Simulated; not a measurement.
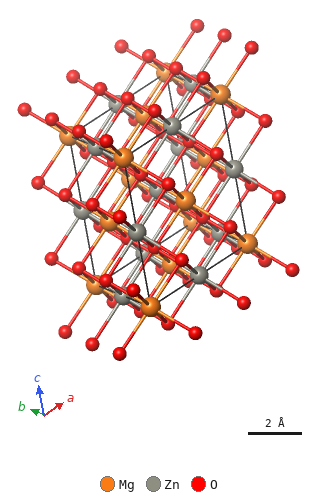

Starting frame of a dynamics run of a 16-atom cell of MgZnO2 (set up in R-3m). Style: ball-and-stick. Shown: the reduced simulation cell, slightly off an axis. Bonds to atoms that aren't drawn are left out. Lengths and directions refer to the drawn axes.

Level of theory: DFT PBE, scalar-relativistic, plane waves, PAW.

Input file:
```yaml
crystal:
  lattice:
    - [0.0, 3.5377542466, 4.9792291184]
    - [-3.0637850499, -1.7688771233, 4.9792291184]
    - [3.0637850499, -1.7688771233, 4.9792291184]
  atoms:
    - { symbol: Mg, position: [0.0, 0.0, 0.0] }
    - { symbol: Mg, position: [0.0, 0.5, 0.5] }
    - { symbol: Mg, position: [0.5, 0.5, 0.0] }
    - { symbol: Mg, position: [0.5, 0.0, 0.5] }
    - { symbol: Zn, position: [0.5, 0.5, 0.5] }
    - { symbol: Zn, position: [0.5, 0.0, 0.0] }
    - { symbol: Zn, position: [0.0, 0.0, 0.5] }
    - { symbol: Zn, position: [0.0, 0.5, 0.0] }
    - { symbol: O, position: [0.252913, 0.252913, 0.252913] }
    - { symbol: O, position: [0.252913, 0.752913, 0.752913] }
    - { symbol: O, position: [0.752913, 0.752913, 0.252913] }
    - { symbol: O, position: [0.752913, 0.252913, 0.752913] }
    - { symbol: O, position: [0.747087, 0.747087, 0.747087] }
    - { symbol: O, position: [0.747087, 0.247087, 0.247087] }
    - { symbol: O, position: [0.247087, 0.247087, 0.747087] }
    - { symbol: O, position: [0.247087, 0.747087, 0.247087] }
basis:
  ecutwfc: 420
kpoints:
  mp_grid: { grid: [3, 3, 3], shift: [0.0, 0.0, 0.0] }
hamiltonian:
  xc: pbe
scf:
  occupations: { method: fermi_dirac, width: 0.0689 }
  lower_state_search: "off"
  convergence: { dr2_threshold: 1.0e-07 }
output:
  forces: true
  stress: true
md:
  timestep: 4.0
  n_steps: 44
  ensemble: nvt_langevin
  temperature: 800.0
  initial_velocities: maxwell_boltzmann
  seed: 39109
  friction: 0.02
```

Run as
```bash
dft run input.yaml --threads 4 --pin off --max-ram 5120MiB --backend cpu --events-out ev --progress --plain --runs-dir out
```

What does the trajectory do?

Answer. Over the second half the temperature averages 672 K (spread ±74 K). The potential energy is still drifting at the end, so the run hasn't reached equilibrium. The potential energy in the second half lies on average 87.1 meV per atom above the first frame. The mean pressure there is 2.4 GPa. Root-mean-square distances from the starting positions over the second half, with the common drift of all atoms taken out: Zn 0.23 Å, O 0.18 Å, Mg 0.15 Å. That is small against the typical shortest distance between atoms in the first frame, about 2.1 Å: the atoms vibrate about their sites and the arrangement holds. The time step of 4 fs is long for the fastest vibrations here (lightest element oxygen).

Along the run (each row but the first and the last is the mean over the interval that it begins):

| time (fs) | potential energy (meV/atom) | T (K) | p (GPa) |
| --- | --- | --- | --- |
| 0.0 | 0.0 | 750 | -2.5 |
| 28.0 | 87.2 | 659 | 2.7 |
| 56.0 | 96.5 | 655 | 3.4 |
| 84.0 | 102.0 | 632 | 4.0 |
| 112.0 | 85.9 | 725 | 2.7 |
| 140.0 | 75.9 | 675 | 1.2 |
| 168.0 | 75.9 | 680 | 0.9 |

The paths of the atoms, magnified 2 times:

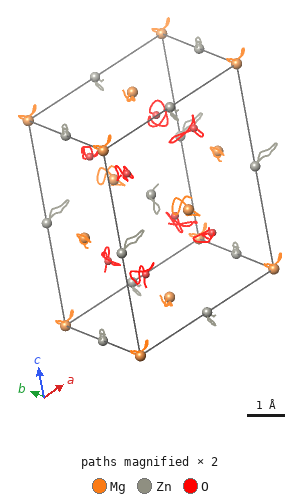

The PBE dynamics run behind this (16 atoms in its input) took 1.8 min of wall time on 4 threads (processor not recorded). The program was a development build.
